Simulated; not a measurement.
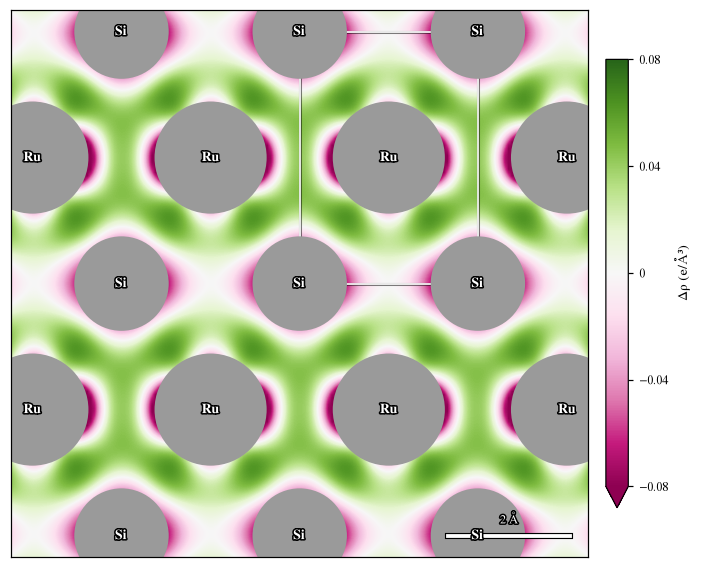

The picture shows: SiRu. Density of the crystal less the sum of free-atom densities: a map on the (11̄0) plane of the conventional cell, with grey discs over the atomic cores. Cores are masked to 0.8 Å (Si) and 0.9 Å (Ru).

Space group Pm-3m; the calculation finds a residual pressure of about 5 GPa at this fixed cell. The cell comes from a database of computed structures, not from a measurement.

Level of theory: DFT PBE, scalar-relativistic, plane waves, PAW.

Core electrons are frozen (PAW), so the fields are smoothed inside the atomic spheres.

Input

```
crystal:
  lattice:
    - [2.91612407, 0.0, 0.0]
    - [0.0, 2.91612407, 0.0]
    - [0.0, 0.0, 2.91612407]
  atoms:
    - { symbol: Si, position: [0.5, 0.5, 0.5] }
    - { symbol: Ru, position: [0.0, 0.0, 0.0] }
basis:
  ecutwfc: 420
  fft_grid_basis: typed
kpoints:
  mp_grid: { grid: [12, 12, 12] }
hamiltonian:
  xc: pbe
  pseudopotentials: { kind: paw }
scf:
  occupations: { method: gaussian, width: 0.05 }
output:
  forces: true
  stress: true
  eigenvalues: true
  bader: true
  write_density: true
  volumetric_format: npy
  elf: true
```

Command:

```sh
dft run input.yaml --threads 1 --pin off --max-ram 2560MiB --backend cpu --events-out ev --progress --plain --runs-dir out
```

The picture shows the conventional cell (a = 2.92 Å, b = 2.92 Å, c = 2.92 Å, α = 90.00°, β = 90.00°, γ = 90.00°).

> Describe the bonding charge.

Ru–Si (2.53 Å): Δρ is +0.06 e/Å³ at the midpoint.
- Ru–Ru (2.92 Å): Δρ is +0.04 e/Å³ at the midpoint.
- Over the whole cell, outside the masked cores, the largest gain, 0.06 e/Å³, lies 1.3 Å from a silicon nucleus and 1.3 Å from a ruthenium one, and the largest loss lies at the edge of the masked core of Ru.
- The rearranged charge, half the integral of |Δρ|, is about 0.23 e an atom.
- Bader charges: Si +0.72 and Ru −0.72 e. Among metals such charges hang on how the charge between the atoms is shared out.

Timing: the run behind this (2 atoms in its input) took 21 s of wall time on one thread of Arm Neoverse N1, with a peak memory of 0.3 GiB. The host was shared with other jobs. The program was a development build.
